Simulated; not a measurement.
## Band-structure calculation, with input and output: CaMgNiH$_{4}$ (part 2 of 2)

The same run, continued: CaMgNiH$_{4}$ (P2₁3, 28 atoms in the cell); DFT PBEsol, scalar-relativistic, plane waves, PAW, no spin polarisation; cutoff 420 eV, 4×4×4 k-mesh, Gaussian smearing of 0.02 eV. The structure derives from a Materials Project entry.

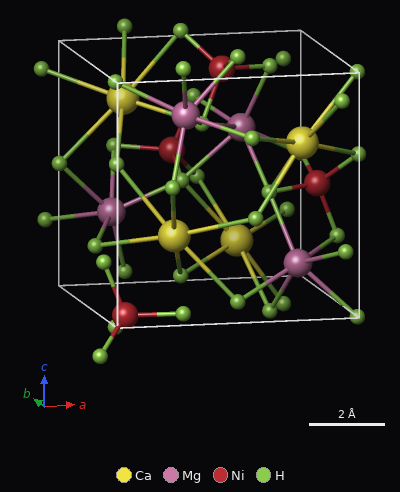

*The input geometry (ball-and-stick view of the cell of the calculation, seen slightly off an axis; bonded neighbours outside the cell are drawn too). An atom can appear more than once, as a periodic image.*

Log, continued:
```
  k-point 0: bands = ["-95.2130", "-95.2130", "-95.2130", "-95.2130", "-67.6065", "-67.6065", "-67.6065", "-67.6065", "-55.8318", "-55.8318", "-55.8317", "-55.8317", "-55.8317", "-55.8317", "-55.8317", "-55.8317", "-55.6419", "-55.6419", "-55.6419", "-55.6419", "-34.5956", "-34.5956", "-34.5956", "-34.5952", "-34.5321", "-34.5321", "-34.5321", "-34.5314", "-34.5314", "-34.5313", "-34.5313", "-34.5313", "-33.2018", "-33.1982", "-33.1982", "-33.1982", "-14.3766", "-14.3766", "-14.3766", "-14.3614", "-14.3123", "-14.3123", "-14.3123", "-14.2882", "-14.2882", "-14.2800", "-14.2800", "-14.2800", "-1.3109", "0.8467", "0.8467", "0.8467", "1.9745", "1.9745", "1.9745", "2.3750", "2.3750", "2.3750", "2.9265", "2.9265", "3.2877", "3.2877", "3.2877", "3.3958", "5.0407", "5.0407", "5.0407", "5.4917", "5.4917", "5.4917", "5.6175", "5.6175", "5.6652", "5.6652", "5.6652", "6.2470", "6.2470", "6.2470", "6.3156", "6.3156", "6.4686", "6.7878", "6.7878", "6.7878", "8.8934", "8.8934", "8.8934", "9.6132", "9.6132", "9.6132", "10.4749", "10.7803", "10.7803", "10.7954", "10.7954", "10.7954", "11.1461", "11.1461", "11.1461", "11.9063", "11.9063", "12.2581", "12.2629", "12.2629", "12.2629", "12.3862", "12.3862", "12.3862", "13.0381", "13.1066", "13.1066", "13.1066", "13.3252", "13.3252", "13.3252", "15.0043", "15.0043", "15.0043", "15.1538", "15.1538", "15.4962", "15.4962", "15.4962", "16.1974", "16.3555", "16.3555", "16.3555", "16.4192", "16.7343", "16.7343", "17.5226", "17.5226", "17.5226", "17.5254", "17.5625", "17.5625", "17.5625", "18.6672", "18.6672", "19.2084", "19.2084", "19.2084", "20.1819", "20.1819", "20.1819", "20.9224", "20.9224", "20.9224", "21.3110", "21.3110", "21.6101", "21.6101", "21.6101", "21.9919"]
  k-point 1: bands = ["-95.2130", "-95.2130", "-95.2130", "-95.2130", "-67.6065", "-67.6065", "-67.6065", "-67.6065", "-55.8318", "-55.8318", "-55.8318", "-55.8317", "-55.8317", "-55.8317", "-55.8317", "-55.8317", "-55.6419", "-55.6419", "-55.6419", "-55.6419", "-34.5957", "-34.5956", "-34.5955", "-34.5952", "-34.5322", "-34.5321", "-34.5318", "-34.5314", "-34.5314", "-34.5314", "-34.5313", "-34.5312", "-33.2014", "-33.1990", "-33.1980", "-33.1978", "-14.3779", "-14.3768", "-14.3724", "-14.3628", "-14.3184", "-14.3149", "-14.3032", "-14.2878", "-14.2859", "-14.2835", "-14.2825", "-14.2795", "-1.1189", "0.1879", "0.9419", "1.1038", "1.9041", "1.9949", "1.9957", "2.1451", "2.3818", "2.7470", "2.8548", "2.9660", "3.1168", "3.2462", "3.4399", "3.4577", "4.9389", "5.0132", "5.2464", "5.4653", "5.5094", "5.5620", "5.5965", "5.6173", "5.6510", "5.6948", "5.7845", "6.1010", "6.1211", "6.3043", "6.3554", "6.4033", "6.4662", "6.6863", "6.7250", "6.7412", "8.8219", "8.9255", "9.0137", "9.6001", "9.6623", "10.0159", "10.2285", "10.5356", "10.7401", "10.8399", "10.9153", "11.0203", "11.1106", "11.2662", "11.5088", "11.7130", "11.9486", "12.0451", "12.1730", "12.1748", "12.3325", "12.4585", "12.7468", "12.7792", "12.7966", "12.9338", "13.0535", "13.3197", "13.3554", "13.6453", "13.6782", "13.9475", "14.1828", "14.4478", "14.7041", "14.8344", "15.1158", "15.4224", "15.5118", "15.8576", "16.0592", "16.1269", "16.4307", "16.5451", "16.8137", "16.8318", "17.2894", "17.3346", "17.6344", "17.7709", "18.1073", "18.4023", "18.6739", "18.7064", "19.0572", "19.2134", "19.4435", "19.9789", "20.0691", "20.1045", "20.2037", "20.4653", "20.6657", "20.7430", "20.8136", "21.1144", "21.4523", "21.5551", "21.7281", "21.7886"]
  k-point 2: bands = ["-95.2130", "-95.2130", "-95.2130", "-95.2130", "-67.6065", "-67.6065", "-67.6065", "-67.6065", "-55.8318", "-55.8318", "-55.8317", "-55.8317", "-55.8317", "-55.8317", "-55.8317", "-55.8317", "-55.6419", "-55.6419", "-55.6419", "-55.6419", "-34.5957", "-34.5957", "-34.5953", "-34.5953", "-34.5322", "-34.5322", "-34.5316", "-34.5316", "-34.5314", "-34.5314", "-34.5313", "-34.5313", "-33.2003", "-33.2003", "-33.1978", "-33.1978", "-14.3774", "-14.3774", "-14.3669", "-14.3669", "-14.3188", "-14.3188", "-14.2933", "-14.2933", "-14.2852", "-14.2852", "-14.2816", "-14.2816", "-0.5775", "-0.5775", "1.1336", "1.1336", "1.8264", "1.8264", "2.0426", "2.0426", "2.6397", "2.6397", "2.9967", "2.9967", "3.0894", "3.0894", "3.5177", "3.5177", "4.9574", "4.9574", "5.3923", "5.3923", "5.5476", "5.5476", "5.6096", "5.6096", "5.7391", "5.7391", "5.9709", "5.9709", "6.1530", "6.1530", "6.3813", "6.3813", "6.5737", "6.5737", "6.6331", "6.6331", "8.9741", "8.9741", "9.2252", "9.2252", "10.0474", "10.0474", "10.3082", "10.3082", "10.7743", "10.7743", "10.9460", "10.9460", "11.4521", "11.4521", "11.8387", "11.8387", "11.9104", "11.9104", "12.1260", "12.1260", "12.3203", "12.3203", "12.7695", "12.7695", "12.8677", "12.8677", "13.0864", "13.0864", "13.5812", "13.5812", "13.7679", "13.7679", "13.9739", "13.9739", "14.4927", "14.4927", "15.2146", "15.2146", "15.4272", "15.4272", "15.7767", "15.7767", "16.3225", "16.3225", "17.1455", "17.1455", "17.3171", "17.3171", "17.5762", "17.5762", "18.4337", "18.4337", "18.8715", "18.8715", "19.3601", "19.3601", "19.9080", "19.9080", "20.1925", "20.1925", "20.6419", "20.6419", "20.7919", "20.7919", "21.1256", "21.1256", "21.3082", "21.3082", "21.7743", "21.7743"]
  k-point 10: bands = ["-95.2130", "-95.2130", "-95.2130", "-95.2130", "-67.6065", "-67.6065", "-67.6065", "-67.6065", "-55.8317", "-55.8317", "-55.8317", "-55.8317", "-55.8317", "-55.8317", "-55.8317", "-55.8317", "-55.6419", "-55.6419", "-55.6419", "-55.6419", "-34.5955", "-34.5955", "-34.5955", "-34.5955", "-34.5320", "-34.5320", "-34.5320", "-34.5320", "-34.5312", "-34.5312", "-34.5312", "-34.5312", "-33.1990", "-33.1990", "-33.1990", "-33.1990", "-14.3748", "-14.3748", "-14.3748", "-14.3748", "-14.3088", "-14.3088", "-14.3088", "-14.3088", "-14.2786", "-14.2786", "-14.2786", "-14.2786", "0.3092", "0.3092", "0.3092", "0.3092", "1.3992", "1.3992", "1.3992", "1.3992", "3.0450", "3.0450", "3.0450", "3.0450", "3.4647", "3.4647", "3.4647", "3.4647", "5.2520", "5.2520", "5.2520", "5.2520", "5.5857", "5.5857", "5.5857", "5.5857", "5.7047", "5.7047", "5.7047", "5.7047", "6.7607", "6.7607", "6.7607", "6.7607", "6.7829", "6.7829", "6.7829", "6.7829", "9.3333", "9.3333", "9.3333", "9.3333", "9.7376", "9.7376", "9.7376", "9.7376", "10.3714", "10.3714", "10.3714", "10.3714", "11.5094", "11.5094", "11.5094", "11.5094", "11.6765", "11.6765", "11.6765", "11.6765", "12.1805", "12.1805", "12.1805", "12.1805", "13.4639", "13.4639", "13.4639", "13.4639", "14.1355", "14.1355", "14.1355", "14.1355", "14.1753", "14.1753", "14.1753", "14.1753", "15.4174", "15.4174", "15.4174", "15.4174", "16.5026", "16.5026", "16.5026", "16.5026", "16.5660", "16.5660", "16.5660", "16.5660", "18.1934", "18.1934", "18.1934", "18.1934", "19.0616", "19.0616", "19.0616", "19.0616", "19.3277", "19.3277", "19.3277", "19.3277", "21.0610", "21.0610", "21.0610", "21.0610", "21.8864", "21.8864", "21.8864", "21.8864", "22.7467", "22.7467"]
--- Löwdin populations: 28 sites ---
  site symbol       q [e]
     0     Ca      8.5803
     1     Ca      8.5803
     2     Ca      8.5803
     3     Ca      8.5803
     4     Mg      8.7862
     5     Mg      8.7862
     6     Mg      8.7862
     7     Mg      8.7862
     8     Ni     17.8553
     9     Ni     17.8553
    10     Ni     17.8553
    11     Ni     17.8553
    12      H      1.4825
    13      H      1.4825
    14      H      1.4825
    15      H      1.4825
    16      H      1.4825
    17      H      1.4825
    18      H      1.4825
    19      H      1.4825
    20      H      1.4825
    21      H      1.4825
    22      H      1.4825
    23      H      1.4825
    24      H      1.5014
    25      H      1.5014
    26      H      1.5014
    27      H      1.5014
  spilling = 0.019744 (of n_electrons = 168.000000)
```

File populations.tsv:
```
# site	symbol	l	j	q
# orbitals = lowdin
# n_electrons = 168.000000
# spilling = 0.019744
0	Ca	0_3S	-	1.993673
0	Ca	0_4S	-	0.589311
0	Ca	1_3P	-	5.997351
1	Ca	0_3S	-	1.993673
1	Ca	0_4S	-	0.589311
1	Ca	1_3P	-	5.997351
2	Ca	0_3S	-	1.993673
2	Ca	0_4S	-	0.589311
2	Ca	1_3P	-	5.997351
3	Ca	0_3S	-	1.993673
3	Ca	0_4S	-	0.589311
3	Ca	1_3P	-	5.997351
4	Mg	0_2S	-	1.997026
4	Mg	0_3S	-	0.789287
4	Mg	1_2P	-	5.999890
5	Mg	0_2S	-	1.997026
5	Mg	0_3S	-	0.789287
5	Mg	1_2P	-	5.999890
6	Mg	0_2S	-	1.997026
6	Mg	0_3S	-	0.789287
6	Mg	1_2P	-	5.999890
7	Mg	0_2S	-	1.997026
7	Mg	0_3S	-	0.789287
7	Mg	1_2P	-	5.999890
8	Ni	0_3S	-	1.991157
8	Ni	0_4S	-	0.706532
8	Ni	1_3P	-	5.997990
8	Ni	2_3D	-	9.159609
9	Ni	0_3S	-	1.991157
9	Ni	0_4S	-	0.706532
9	Ni	1_3P	-	5.997990
9	Ni	2_3D	-	9.159609
10	Ni	0_3S	-	1.991157
10	Ni	0_4S	-	0.706532
10	Ni	1_3P	-	5.997990
10	Ni	2_3D	-	9.159609
11	Ni	0_3S	-	1.991157
11	Ni	0_4S	-	0.706532
11	Ni	1_3P	-	5.997990
11	Ni	2_3D	-	9.159609
12	H	0_1S	-	1.482516
13	H	0_1S	-	1.482516
14	H	0_1S	-	1.482516
15	H	0_1S	-	1.482516
16	H	0_1S	-	1.482516
17	H	0_1S	-	1.482516
18	H	0_1S	-	1.482516
19	H	0_1S	-	1.482516
20	H	0_1S	-	1.482516
21	H	0_1S	-	1.482516
22	H	0_1S	-	1.482516
23	H	0_1S	-	1.482516
24	H	0_1S	-	1.501381
25	H	0_1S	-	1.501381
26	H	0_1S	-	1.501381
27	H	0_1S	-	1.501381
```

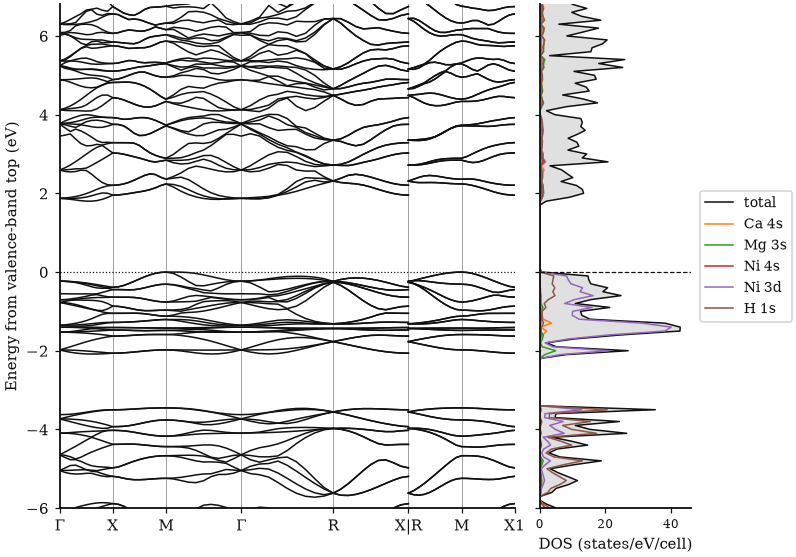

*Band structure along Γ–X–M–Γ–R–X|R–M–X1 and density of states (projected on Löwdin-orthogonalised atomic shells), with energies from the valence-band top.*

There is a gap of 1.80 eV on this path, indirect, from M to between Γ and X.

Summary:

- outcome: converged
- space group (tolerance 0.01 Å): P2₁3 (198)
- electrons treated: 168
- free energy: −38305.9934 eV
- Fermi energy: 7.921 eV
- gap on the k-point mesh: 1.80 eV
- gap on the band path: 1.80 eV
- pressure: 0.02 GPa
- largest force (length of the vector): 0.005 eV/Å
- wall time: 45 s (CPU time 5.6 min)
- peak memory: 3.5 GiB

Hardware: 8 threads of Intel Xeon Platinum 8488C (Sapphire Rapids). The host was shared with other jobs. The program was a development build.
